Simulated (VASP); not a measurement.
**A series of single points on CrAgS₂**

System: CrAgS₂ (R3m, 4 atoms in the cell).
Method: Kohn-Sham DFT of a periodic cell, PBE, VASP PAW PBE potentials, recommended, spin-polarised (VASP 6.6.1).

The 7 runs differ only in the geometry, by an even scaling of the cell at fixed fractional positions. The structure derives from an entry of the Crystallography Open Database.

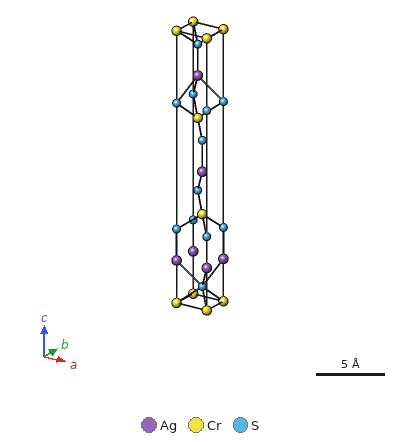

Figure 1. The structure of run 4 (ball-and-stick view of the cell 3 times as large as that of the calculation, set on its symmetry axes, seen slightly off an axis).

## INCAR of run 4
```
ALGO     = Normal         # electronic algorithm
EDIFF    = 1E-7           # SCF threshold, eV
ENCUT    = 520            # plane-wave cutoff, eV
GGA      = PE             # functional
ISIF     = 2              # what is computed and relaxed
ISMEAR   = -1             # smearing method
ISPIN    = 2              # spin polarisation
LASPH    = True           # aspherical terms in the spheres
LCHARG   = False          # write CHGCAR
LMAXMIX  = 4              # l up to which the mixer works
LORBIT   = 11             # projections on sites
LREAL    = False          # projectors in reciprocal space
LWAVE    = False          # write WAVECAR
MAGMOM   = 0 3 0 0        # initial moments
NBANDS   = 30             # bands
NELM     = 120            # most SCF steps
PREC     = Accurate       # precision mode
SIGMA    = 0.05           # smearing width, eV
```

## KPOINTS of run 4
```
k-points
0
Gamma
  9 9 9
```

## POSCAR of run 4
```
CrAgS2
1.0
    1.7487000000      1.0096124157      6.8270000000
   -1.7487000000      1.0096124157      6.8270000000
    0.0000000000     -2.0192248315      6.8270000000
Ag Cr S
1 1 2
Direct
    0.8440000000      0.8440000000      0.8440000000
    0.0000000000      0.0000000000      0.0000000000
    0.2659000000      0.2659000000      0.2659000000
    0.7287000000      0.7287000000      0.7287000000
```

Command:
```bash
cat potpaw_PBE.64/Ag/POTCAR potpaw_PBE.64/Cr_pv/POTCAR potpaw_PBE.64/S/POTCAR > POTCAR
mpirun -np 1 vasp_std > vasp.out
```

Run 3 has the same physical settings and fractional positions; its lattice vectors (Å) are:
```
   1.736963    1.002836    6.781180
  -1.736963    1.002836    6.781180
   0.000000   -2.005673    6.781180
```

## Results, with one run withheld

| run | volume per atom (Å³) | free energy per atom, from the lowest run given (meV) | pressure (GPa) | gap on the mesh (eV) |
| --- | --- | --- | --- | --- |
| 1 | 16.995 | 28.52 | 7.51 | 0.50 |
| 2 | 17.357 | 14.20 | 5.10 | 0.59 |
| 3 | 17.718 | ? | ? | ? |
| 4 | 18.080 | 0.46 | 1.02 | 0.75 |
| 5 | 18.441 | 0.00 | −0.70 | 0.82 |
| 6 | 18.803 | 3.22 | −2.25 | 0.80 |
| 7 | 19.164 | 9.74 | −3.62 | 0.78 |

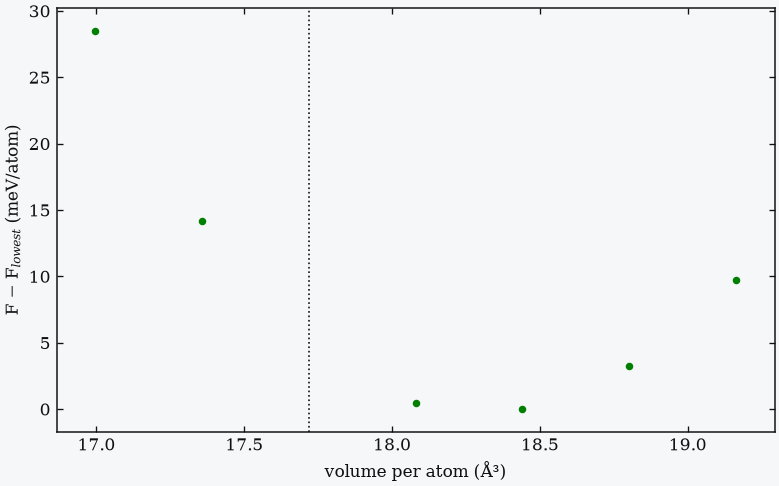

Figure 2. Free energy per atom of the runs given; the dotted line marks run 3.

What should run 3 give?

A cubic polynomial in V^(−2/3) (the Birch–Murnaghan form), fitted to the 6 runs given, misses them by under 0.01 meV per atom. With x = V^(−2/3) − 0.14499 Å⁻², it reads F = 0.25395 + 1072 x + 5.3723e+05 x² + 1.0285e+06 x³ (meV per atom). At run 3 it gives 5.04 meV per atom, and the run itself gives 5.03. The slope of the fit gives a pressure −dF/dV of 3.01 GPa there, and the run prints 2.95 GPa. The two needn't agree exactly: the fit is approximate, and the printed stress carries an error of its own. The fit has its minimum at 18.302 Å³ per atom, where V d²F/dV² gives 86.2 GPa. Cell shape and fractional positions are held, so this is the stiffness under even scaling; the relaxed bulk modulus wasn't computed. The gap on the mesh lies between 0.50 eV (run 1) and 0.82 eV (run 5); run 3 has 0.67 eV. These are gaps of this functional on this mesh, which can miss the band edges; they aren't the measured gap.

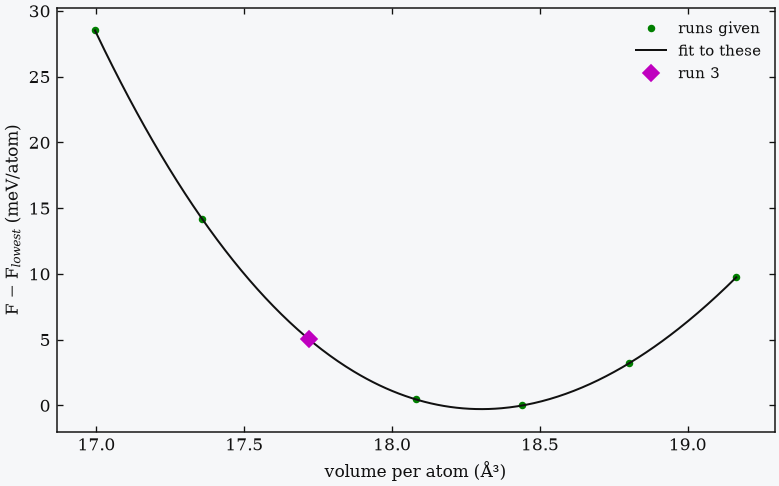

Figure 3. The fit and the withheld run.

## OSZICAR and lines of OUTCAR (run 3)
```
N       E                     dE             d eps       ncg     rms          rms(c)
DAV:   1     0.282665406645E+03    0.28267E+03   -0.17348E+04 10360   0.114E+03
DAV:   2    -0.817842196968E+01   -0.29084E+03   -0.27487E+03 10900   0.308E+02
DAV:   3    -0.242402790211E+02   -0.16062E+02   -0.15800E+02 12468   0.774E+01
DAV:   4    -0.244825389651E+02   -0.24226E+00   -0.24172E+00 12180   0.977E+00
DAV:   5    -0.244872734253E+02   -0.47345E-02   -0.47309E-02 13048   0.138E+00    0.169E+01
DAV:   6    -0.238502929965E+02    0.63698E+00   -0.13381E+01 11730   0.358E+01    0.161E+01
DAV:   7    -0.225353295759E+02    0.13150E+01   -0.75089E+00 11782   0.406E+01    0.896E+00
DAV:   8    -0.223838655485E+02    0.15146E+00   -0.56577E-01 11982   0.671E+00    0.398E+00
DAV:   9    -0.223710692682E+02    0.12796E-01   -0.11216E-01 12630   0.314E+00    0.126E+00
DAV:  10    -0.223728344084E+02   -0.17651E-02   -0.21474E-02 11564   0.133E+00    0.431E-01
DAV:  11    -0.223726230572E+02    0.21135E-03   -0.22395E-03 12022   0.377E-01    0.175E-01
DAV:  12    -0.223726967878E+02   -0.73731E-04   -0.39833E-04 11712   0.114E-01    0.110E-01
DAV:  13    -0.223727115217E+02   -0.14734E-04   -0.21218E-05 12592   0.347E-02    0.580E-02
DAV:  14    -0.223727287394E+02   -0.17218E-04   -0.25409E-05 11450   0.386E-02    0.168E-02
DAV:  15    -0.223727308460E+02   -0.21066E-05   -0.43675E-06 11944   0.173E-02    0.659E-03
DAV:  16    -0.223727310095E+02   -0.16346E-06   -0.23235E-07 11324   0.327E-03    0.353E-03
DAV:  17    -0.223727310288E+02   -0.19347E-07   -0.99987E-08  8840   0.175E-03
   1 F= -.22372731E+02 E0= -.22372711E+02  d E =-.410031E-04  mag=     2.9999
[... from OUTCAR:]
  free energy    TOTEN  =       -22.37273103 eV
  energy without entropy =      -22.37269003  energy(sigma->0) =      -22.37271053
 E-fermi :   6.7199     XC(G=0): -10.7571     alpha+bet :-12.2287
  free  energy   TOTEN  =       -22.3727310288 eV
  energy  without entropy=      -22.3726900257  energy(sigma->0) =      -22.37271053
```

Notes: Semilocal DFT without U tends to delocalise the d electrons of such compounds and to underestimate the gap.

Wall time of the runs with 4 atoms in the input: PBE equation of state (6 runs), 11 to 12 min each; PBE single point, 12 min. They ran on one MPI rank of Intel Xeon 6975P-C (Granite Rapids). Each time covers all that its run computed. The hosts were shared with other jobs, which can slow a run.
